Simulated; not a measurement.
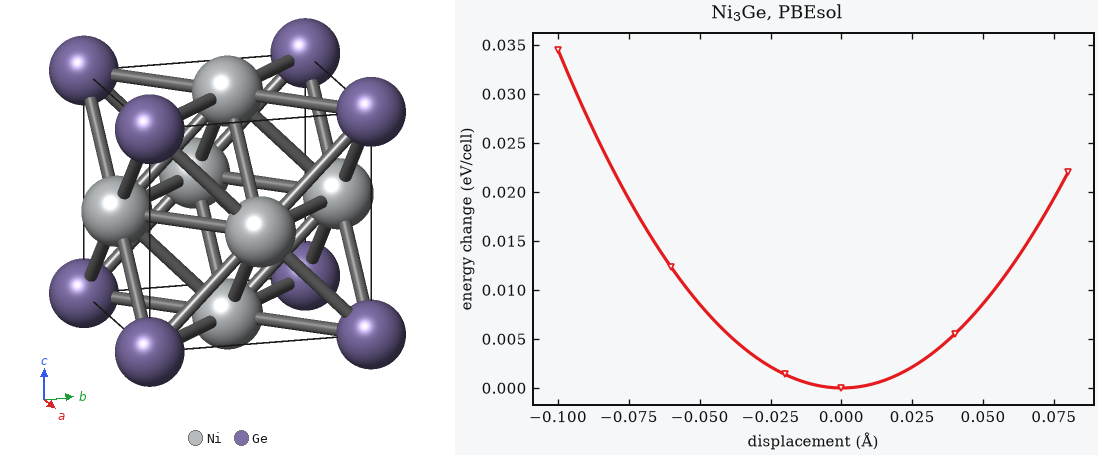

Caption: Energy change against displacement for Ni₃Ge, space group Pm-3m (No. 221). The cell is drawn beside the plot.

The energy rises on both sides of the starting structure, which is therefore the lowest of these points. The energy change is 0.0345 eV/cell at displacement −0.10 Å and 0.0220 eV/cell at 0.08 Å; the lowest computed point is at displacement 0.00 Å (0.0000 eV/cell), and no other minimum shows among the points.

Method: one atom of a crystal moved along a line, all else fixed, by plane-wave density functional theory with PAW datasets, free energies less that of the undisturbed cell; scalar-relativistic. Level: PBEsol, no spin polarisation.

wave cutoff 420 eV; k mesh 14×14×14; occupations Gaussian; smearing width 0.15 eV; k shift (0, 0, 0) (mesh steps); start relaxed; moved atom 4; direction (1, 0, 0) (Cartesian unit vector).

Starting cell:
```yaml
crystal:
  lattice:
    - [3.52491, 0.00000, 0.00000]
    - [0.00000, 3.52491, 0.00000]
    - [0.00000, 0.00000, 3.52491]
  atoms:
    - { symbol: Ni, position: [0.50000, 0.00000, 0.50000] }
    - { symbol: Ni, position: [0.00000, 0.50000, 0.50000] }
    - { symbol: Ni, position: [0.50000, 0.50000, 0.00000] }
    - { symbol: Ge, position: [0.00000, 0.00000, 0.00000] }
```

Keep in mind: no spin polarisation, a magnetic state may lie lower.

Timing: 6 of the runs behind this (PBEsol single point; inputs of 4 atoms) needed 12 to 62 s of wall time each (median 51 s), on one thread of virtual AMD Turin (Zen 5). Launch command: `dft run input.yaml --threads 1 --pin off --max-ram 2560MiB --backend cpu --events-out ev --progress --plain --runs-dir out`. The hosts were shared, and the program was a development build.
